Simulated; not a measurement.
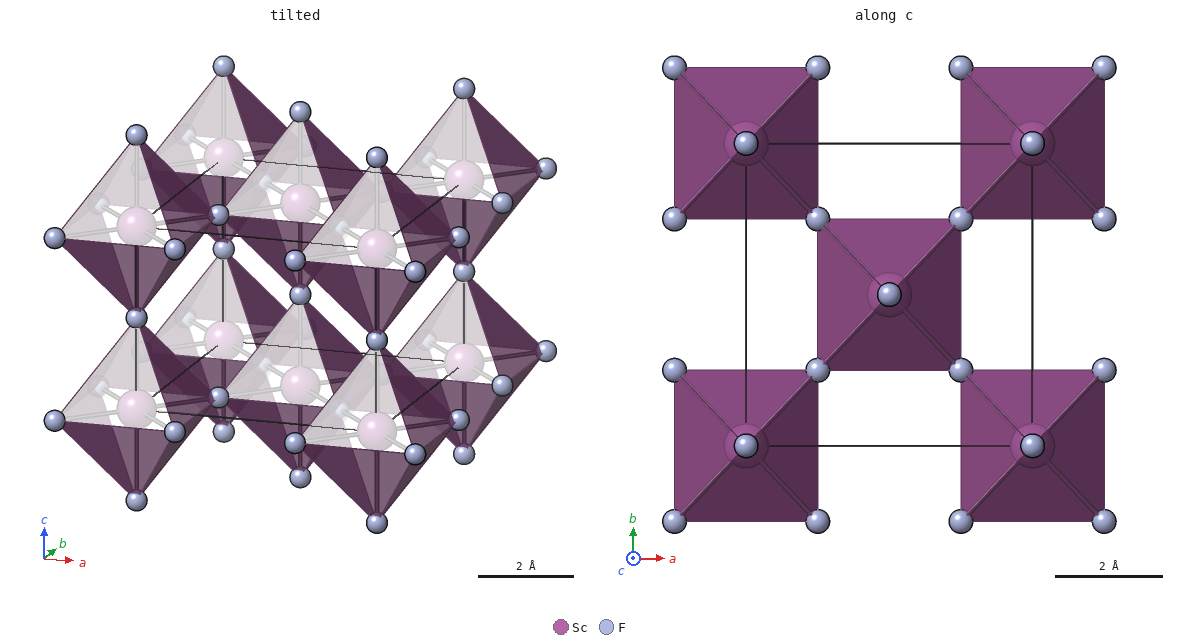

Structure drawing (polyhedral), viewed slightly off an axis and along the c axis. The wireframe shows the conventional unit cell. Some atoms of the next cells are drawn as well.

ScF3, space group Cmmm (No. 65), a = 5.398 Å, b = 5.699 Å, c = 4.030 Å, α = 90.00°, β = 90.00°, γ = 90.00°. The model was built from a structure based on an entry of the Crystallography Open Database. The cell was then strained or its atoms displaced on purpose. It went into a calculation with the program.

This one geometry was computed with an electronic-structure code (DFT, plane waves, PAW) at three levels of theory: PBE, r2SCAN and HSE06. It was relaxed with r2SCAN and then strained.

### Which level gives the highest pressure at this volume, and what does that say about its equilibrium volume?

Highest: PBE (8.5 GPa), which points to the largest equilibrium volume. Lowest, with the smallest volume: r2SCAN (6.1 GPa) and HSE06 (6.4 GPa). Levels within 0.5 GPa of each other can't be told apart.

### How does the band gap change with the level of theory?

PBE: a gap of 6.46 eV, indirect; r2SCAN: a gap of 7.19 eV, indirect; HSE06: a gap of 8.99 eV, indirect.

### Collect the results in a table.

| level | cutoff (eV) | k-mesh of the run's cell | gap (eV) | pressure (GPa) |
| --- | --- | --- | --- | --- |
| PBE | 420 | 6×6×6 | 6.46 | 8.5 |
| r2SCAN | 500 | 6×6×6 | 7.19 | 6.1 |
| HSE06 | 420 | 4×4×4 | 8.99 | 6.4 |

Gaps are taken on the k-mesh, the band path or extra points of each run.

Wall time of the runs with 4 atoms in the input: PBE single point, 1.6 s; r2SCAN single point, 3.7 s; HSE06 single point, 23 s. They ran on 4 threads of Arm Neoverse V1. Launch command: `dft run input.yaml --threads 4 --pin off --max-ram 4608MiB --backend cpu --events-out ev --progress --plain --runs-dir out`. The times give a sense of scale, and aren't a controlled comparison. The hosts were shared, and the program was a development build.
